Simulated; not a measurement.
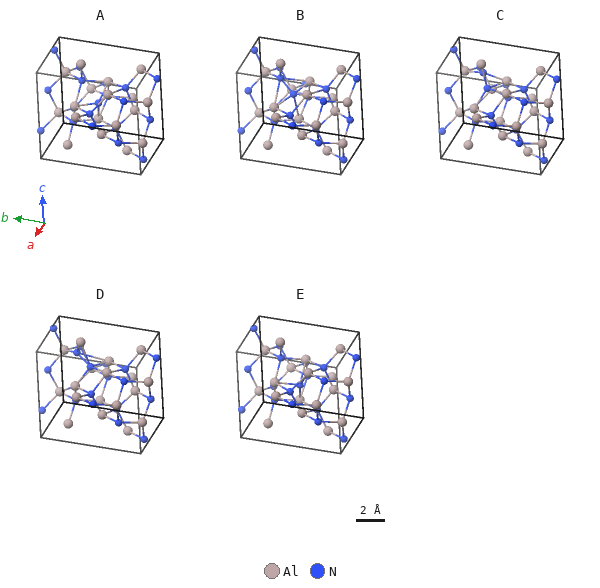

5 geometries from one relaxation of a defect cell of composition Al₁₈N₁₉ (cell charge −1), in shuffled order. The picture is a ball-and-stick view of the cell of the calculation, reduced to other axes (origin shifted), seen from a free direction. Lengths and directions refer to the drawn axes.

Case: N interstitial, charge -1, atoms relaxed at the host's cell.

Theory: DFT PBE, scalar-relativistic, plane waves, PAW. Settings: plane-wave cutoff 420 eV; k-point mesh 2 × 2 × 2; occupations gaussian; smearing width 0.01 eV; mesh shifted by (0.5, 0.5, 0.5); no spin polarisation; atoms relaxed in a fixed cell; force threshold 0.025 eV/Å; at most 45 steps.

Order the frames from highest to lowest energy.

Answer. E, A, B, D, C. They are steps 0, 9, 13, 16, 22, at +3.854 eV per cell of the calculation, +2.672 eV per cell of the calculation, +0.992 eV per cell of the calculation, +0.299 eV per cell of the calculation relative to the last. An N atom moves most: 1.71 Å along [−3 3 2]. By element the largest moves are N 1.71 Å, Al 0.41 Å. The cell stays as it was. Some distances before and after: Al–N 3.734 → 2.009 Å, Al–N 1.997 → 3.471 Å, Al–N 1.920 → 2.867 Å, N–N 2.409 → 1.507 Å. New near contacts form, among them: Al–N (3.73 → 2.01 Å). Near contacts open, among them: Al–N (1.92 → 2.87 Å), Al–N (2.00 → 3.47 Å). Among the angles between lasting bonds that change: N–Al–N 172.0° → 112.0°, N–Al–N 173.4° → 130.4°, N–Al–N 74.5° → 112.1°. Over 22 geometry steps the energy falls by 3.854 eV per cell of the calculation. Largest force component: 2.1 eV/Å at the start, 0.0027 eV/Å at the end. Cost: 3.1 min on 4 threads of AMD EPYC 7R43 64-Core Processor (Zen 3), on a shared host, peak memory 1.1 GiB.

Limits of the set-up: the periodic images lie only 7.4 Å apart, so the values are limited by the cell's size; the cell is charged, on a uniform background, and energies carry no finite-size correction.
